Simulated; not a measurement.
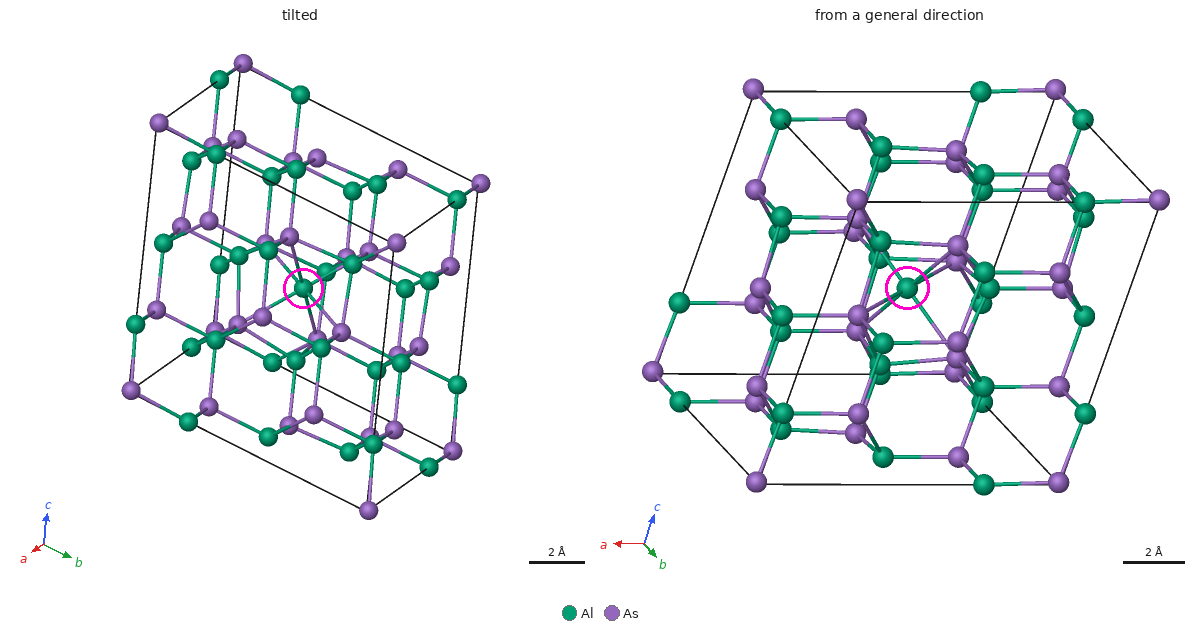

Structure drawing (ball-and-stick), viewed slightly off an axis and from a general direction. Lines trace the edges of the supercell. The host is AlAs, in a cell of 32 sites, and the cell carries a charge of +2. A ring marks the defect's site.

> What imperfection does the supercell contain?

An interstitial aluminium atom. It is bonded to six As in an octahedral arrangement at about 2.8 Å. Some metal-metal contacts may not be counted.

Level of theory and settings: DFT PBE, scalar-relativistic, plane waves, PAW, plane waves up to 420 eV, a 2×2×2 mesh of k-points, Gaussian smearing of 0.01 eV, collinear spins.

> Is the defect magnetic?

Yes, a net moment of 0.5 μB per cell in this solution, though bands are partly filled on the k-mesh, so it needn't be a moment of the defect.

The atoms were relaxed in the host's cell with the program, DFT PBE, scalar-relativistic, plane waves, PAW.

Timing: a run of the PBE relaxation behind this (33 atoms in its input) took 95 s of wall time on 4 threads of Arm Neoverse V1, with a peak memory of 2.6 GiB. The machine was shared, so the time is rough. The program was a development build.
